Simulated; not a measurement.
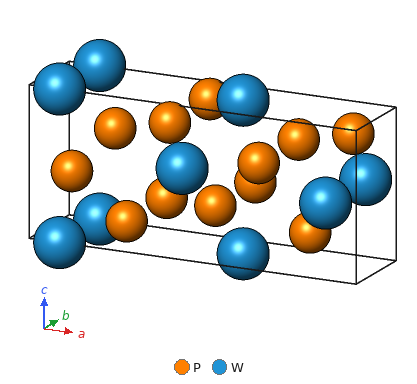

An orthographic spheres-only view of the structure, slightly off an axis. The parallelepiped is the conventional unit cell.

What is the formula unit?

P2W. The cell holds 8 P, 4 W, counting shared atoms by their share.

Give the crystal system and centring.

Base-centred monoclinic.

What space-group symmetry does the structure have?

Cm (No. 8).

The initial geometry was a structure as deposited in the Crystallography Open Database. The cell was then strained or its atoms displaced on purpose. An electronic-structure calculation with the program was run on it.

Cost: the PBE single point with spin-orbit coupling behind this (6 atoms in its input) needed 65 s (wall time) on 4 threads of Arm Neoverse V2, with a peak memory of 1.7 GiB. The host was shared, and the program was a development build.
